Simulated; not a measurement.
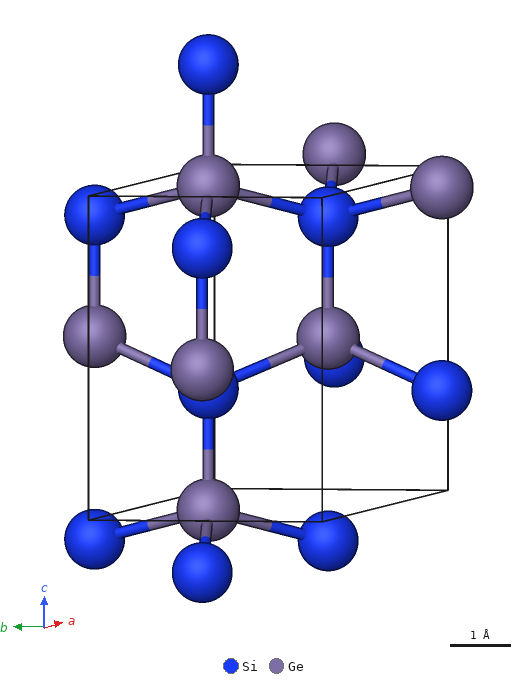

We look at a ball-and-stick model of the crystal from a general direction. The outline marks the conventional unit cell. Every bond is drawn to its end, so some atoms lie outside the box.

What can be read from this drawing?

The solid is SiGe. The symmetry is that of P6_3mc (No. 186), on a primitive hexagonal lattice. Cell content: 2 Si, 2 Ge, that is 2 formula units. The coordination shell of Si holds four Ge in a distorted tetrahedral arrangement at about 2.1 to 2.4 Å. The neighbours of Ge are four Si in a distorted tetrahedral arrangement at about 2.1 to 2.4 Å. The bonds build a three-dimensional framework.

Starting structure: a structure listed in the Materials Project. The cell was then strained or its atoms displaced on purpose. It was run through an electronic-structure code as a DFT input.

At this level of theory the run's own cell isn't at rest (compressed, at 26 GPa and force components up to 4.3 eV/Å), so its distances can differ from those at equilibrium, the more so the softer the solid.

Run time: the r2SCAN single point behind this (4 atoms in its input) took 26 s of wall time on one thread of Intel Xeon at 2.5 GHz (Skylake/Cascade Lake), with a peak memory of 0.53 GiB. The host was shared, so the time is rough. The program was a development build.
